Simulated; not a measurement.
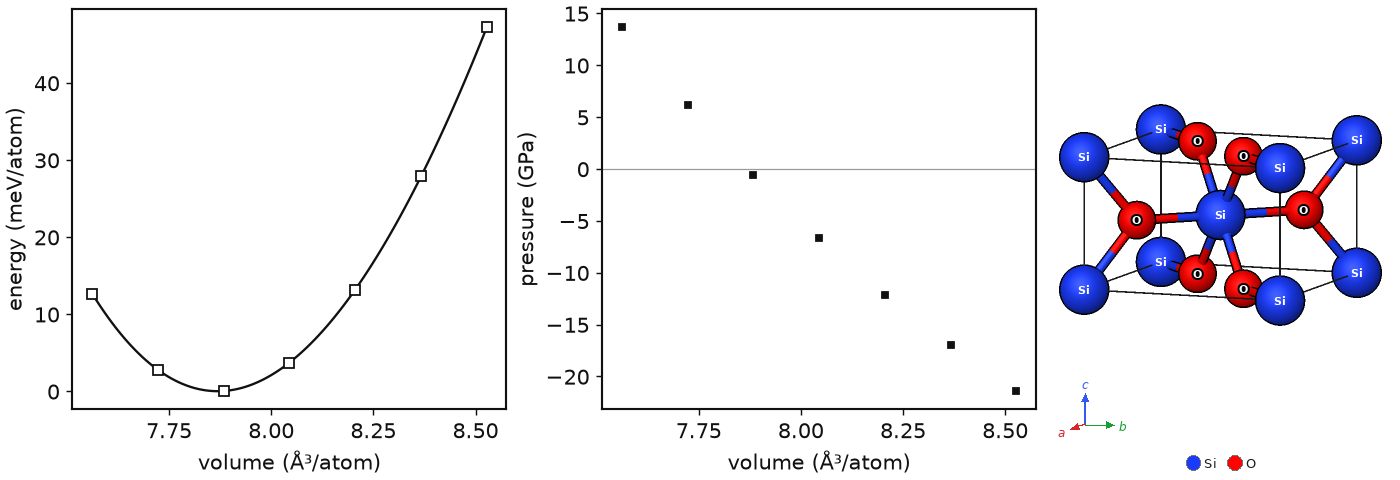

Calculation: all-electron LAPW DFT, no spin polarisation; energies at scaled volumes of the given cell, shape and fractions fixed, counted from the fit's minimum, third-order Birch-Murnaghan fit. Level: PBEsol.

```csv
setting,value
k mesh,6×6×10
occupations,Fermi–Dirac
smearing width,0.05 eV
potentials,"all electron LAPW, scalar relativistic"
program settings,basis error eV/atom 0.001
```

Structure:
```yaml
crystal:
  lattice:
    - [4.23317, 0.00000, 0.00000]
    - [0.00000, 4.23317, 0.00000]
    - [0.00000, 0.00000, 2.69349]
  atoms:
    - { symbol: Si, position: [0.00000, 0.00000, 0.00000] }
    - { symbol: Si, position: [0.50000, 0.50000, 0.50000] }
    - { symbol: O, position: [0.80684, 0.19316, 0.50000] }
    - { symbol: O, position: [0.30684, 0.30684, 0.00000] }
    - { symbol: O, position: [0.19316, 0.80684, 0.50000] }
    - { symbol: O, position: [0.69316, 0.69316, 0.00000] }
```

Caption: Energy and pressure against volume for SiO₂, space group P4_2/mnm (No. 136). The conventional cell is drawn beside the plot.

A third-order Birch–Murnaghan fit gives V0 = 7.87 Å³/atom, B0 = 316 GPa and B′ = 4.2. The energy is 12.62 meV/atom at volume 7.5618 Å³/atom and 47.21 meV/atom at 8.5271 Å³/atom; the lowest computed point is at volume 7.8836 Å³/atom (0.03 meV/atom), in a single well. The pressure falls from 13.65 GPa at volume 7.5618 Å³/atom to −21.42 GPa at 8.5271 Å³/atom, and changes sign near 7.87 Å³/atom.

Caveats: the atomic fractions, and in a volume scan the shape, are frozen while scaling, which makes layered, chain and framework solids too stiff.

Cost: the PBEsol equation of state behind this (6 atoms in its input) took 2 min on 4 threads of Arm Neoverse V1. The host was shared with other jobs. The program was a development build.
